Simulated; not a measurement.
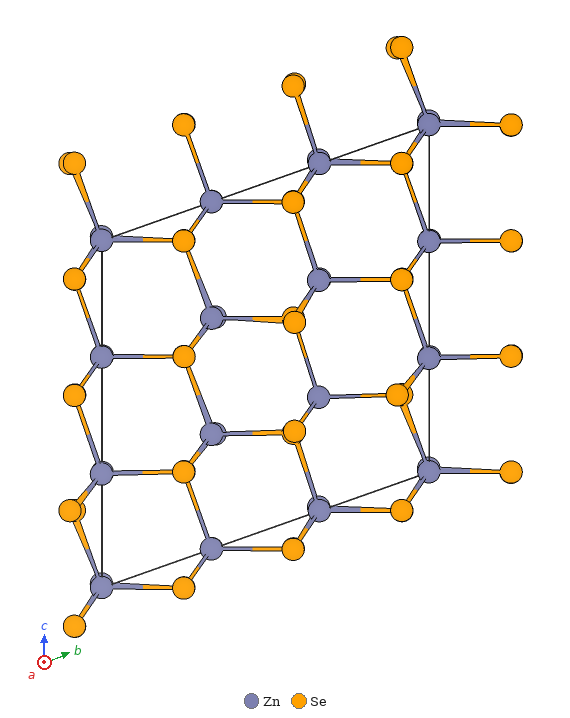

Ball-and-stick representation of a periodic structure, projected along the a axis. One simulation cell is framed, with atoms on its boundary repeated. A few atoms beyond the faces are included.

The cell is given by a = 12.16 Å, b = 12.16 Å, c = 12.16 Å, α = 60.00°, β = 60.00°, γ = 60.00°.

Bond cut-offs: Se–Zn up to 3.12 Å (cut-off distances).

The composition is Zn$_{26}$Se$_{27}$.

What kind of lattice is this?

Answer. Face-centred cubic.

Which atoms are bonded to Zn?

Answer. Four Se in a tetrahedral arrangement at about 2.4 to 2.5 Å.

Describe the bonded network.

Answer. The bonds build a three-dimensional framework.

Its origin is a structure listed in the Materials Project, repeated into a supercell with a point defect put in. Earlier steps of the study may have refined or changed the cell and positions. An electronic-structure calculation with the program was run on it.

Timing: the PBE path search behind this (53 atoms in its input) took 34 min of wall time on 8 threads of Intel Xeon Platinum 8488C (Sapphire Rapids), with a peak memory of 17 GiB. The host was shared with other jobs. The program was a development build.
